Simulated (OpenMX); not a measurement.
## A series of single points on Fe

System: Fe (Fmmm, 1 atom in the cell).
Method: Kohn-Sham DFT of a periodic cell, PBE, OpenMX 2013 PBE set, spin-polarised (OpenMX 3.8.5).

The 7 runs differ only in the geometry, by an even scaling of the cell at fixed fractional positions. The structure derives from a Materials Project entry.

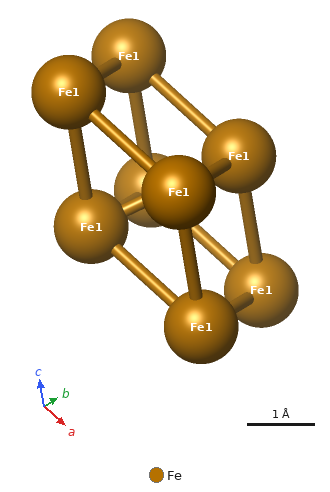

Figure 1. The structure of run 4 (ball-and-stick view of the reduced cell, seen slightly off an axis; atoms are numbered from 1 in the order of the input).

## Input of run 4
```
System.CurrrentDirectory             ./
System.Name                          Fe
DATA.PATH                            ./DFT_DATA13
level.of.stdout                      1
level.of.fileout                     0
Species.Number                       1
<Definition.of.Atomic.Species
  Fe  Fe6.0H-s3p2d2          Fe_PBE13H
Definition.of.Atomic.Species>

Atoms.Number                         1
Atoms.SpeciesAndCoordinates.Unit     FRAC
<Atoms.SpeciesAndCoordinates
    1  Fe    0.0000000000    0.0000000000    0.0000000000   9.500  6.500
Atoms.SpeciesAndCoordinates>

Atoms.UnitVectors.Unit               Ang
<Atoms.UnitVectors
     0.0000000000    1.9417396906    1.9651051623
     1.4984397099    0.0000000000    1.9651051623
     1.4984397099    1.9417396906    0.0000000000
Atoms.UnitVectors>

scf.XcType                           GGA-PBE
scf.SpinPolarization                 on
scf.ElectronicTemperature            580.226
scf.energycutoff                     500.0
scf.maxIter                          160
scf.EigenvalueSolver                 band
scf.Kgrid                            13 13 13
scf.Mixing.Type                      rmm-diisk
scf.Init.Mixing.Weight               0.01
scf.Min.Mixing.Weight                0.001
scf.Max.Mixing.Weight                0.2
scf.Mixing.History                   40
scf.Mixing.StartPulay                15
scf.criterion                        1.0e-8
scf.stress.tensor                    on
MD.Type                              nomd
```

Command:
```bash
openmx Fe.dat -nt 1 > Fe.std
```

Run 6 has the same physical settings and fractional positions; its lattice vectors (Å) are:
```
   0.000000    1.967292    1.990965
   1.518158    0.000000    1.990965
   1.518158    1.967292    0.000000
```

## Results, with one run withheld

| run | volume per atom (Å³) | free energy per atom, from the lowest run given (meV) |
| --- | --- | --- |
| 1 | 10.749 | 37.31 |
| 2 | 10.978 | 17.94 |
| 3 | 11.207 | 6.00 |
| 4 | 11.435 | 0.34 |
| 5 | 11.664 | 0.00 |
| 6 | 11.893 | ? |
| 7 | 12.121 | 13.35 |

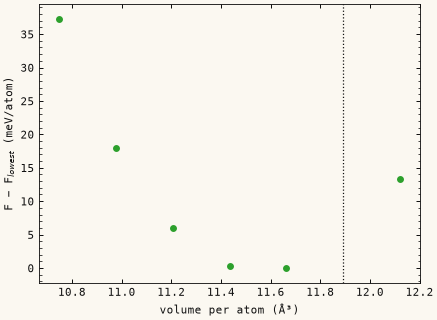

Figure 2. Free energy per atom of the runs given; the dotted line marks run 6.

What should run 6 give?

A cubic polynomial in V^(−2/3) (the Birch–Murnaghan form), fitted to the 6 runs given, misses them by at most 0.06 meV per atom. With x = V^(−2/3) − 0.19807 Å⁻², it reads F = 1.8493 + 1910.7 x + 3.9713e+05 x² + 1.969e+06 x³ (meV per atom). At run 6 it gives 4.64 meV per atom, and the run itself gives 4.59. The fit has its minimum at 11.558 Å³ per atom, where V d²F/dV² gives 180 GPa. Cell shape and fractional positions are held, so this is the stiffness under even scaling; the relaxed bulk modulus wasn't computed.

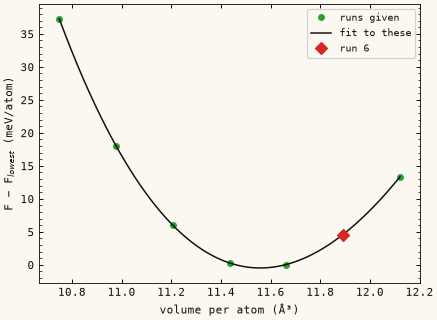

Figure 3. The fit and the withheld run.

## Some lines of the output (run 6)
```
[...]
  Cell_Volume =     80.255706178735 (Bohr^3)
        Total energy (Hartree) at MD = 1
   kloop=0
   kloop=1
   kloop=1098
```

Notes: With a small basis of atomic orbitals these values can differ much from converged plane-wave results.

Timing: 7 timed runs behind this (PBE single point) took 2 to 2.5 min of wall time each (median 2.3 min), on one thread of Arm Neoverse V1. The hosts were shared with other jobs.
